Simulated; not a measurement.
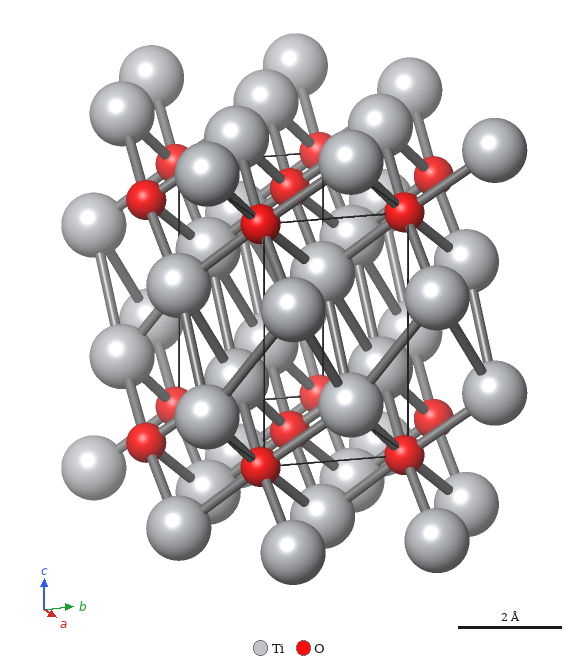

Ball-and-stick model, viewed slightly off an axis. The frame is the conventional unit cell; atoms at its boundary are shown with their periodic copies. Outside the box, the atoms bonded to those within are drawn.

Ti2O, space group C2 (No. 5), a = 5.14 Å, b = 2.97 Å, c = 4.89 Å, α = 90.00°, β = 90.00°, γ = 90.00°.

Theory: DFT r2SCAN+U, scalar-relativistic, plane waves, PAW. Numerical settings: a kinetic-energy cutoff of 500 eV, k-points about 0.14 Å⁻¹ apart, Gaussian smearing of 0.15 eV, U_eff = 4.00 eV on Ti d, no spin polarisation.

Question: Predict the gap.

Answer: No gap: in this calculation bands cross the Fermi level.

Question: State the hydrostatic pressure.

Answer: The computed pressure is 0.9 GPa (compressed: it would expand).

The structure comes from a structure as deposited in the Crystallography Open Database. The cell was then strained or its atoms displaced on purpose. It went into a calculation with the program.

The r2SCAN+U single point behind this (3 atoms in its input) took 49 s (wall time) on 2 threads of Intel Xeon 6975P-C (Granite Rapids), with a peak memory of 1.8 GiB. The host was shared, so the time is rough. The program was a development build.
